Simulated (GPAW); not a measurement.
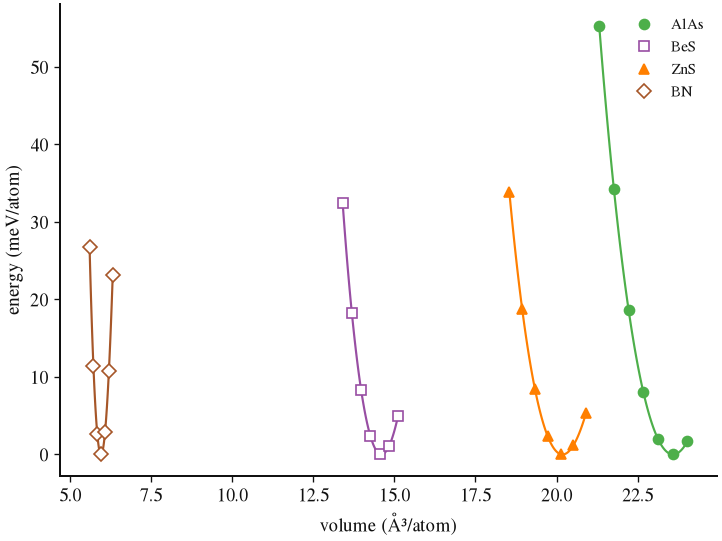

Figure. Energy against volume, with one curve for each compound, for AlAs, BN, BeS and ZnS (all in space group F-43m (No. 216)).

Settings that differ: AlAs: wave cutoff 600 eV, k mesh 8×8×8; BeS: wave cutoff 800 eV, k mesh 9×9×9; ZnS: wave cutoff 600 eV, k mesh 9×9×9; BN: wave cutoff 800 eV, k mesh 13×13×13.

The fitted equilibrium volumes, smallest first, are BN 5.955, BeS 14.599, ZnS 20.183, AlAs 23.592 Å³/atom. The fitted bulk moduli, smallest first, are AlAs 67.5, ZnS 70.0, BeS 92.9, BN 371.5 GPa.

Method: PAW DFT in plane waves, on a grid or in atomic orbitals, no spin polarisation; energies at scaled volumes of the given cell, shape and fractions fixed, counted from the fit's minimum, third-order Birch-Murnaghan fit (GPAW 26.7.0). Level: PBE.

- occupations: Fermi–Dirac
- smearing width: 0.05 eV
- potentials: GPAW PAW data sets (gpaw data 1.2.1)

Run times: 4 timed runs behind this (PBE equation of state; inputs of 2 atoms) needed 54 s to 2.5 min of wall time each, on one thread of various Arm Neoverse and Intel Xeon processors. The hosts were shared with other jobs, which can slow a run.
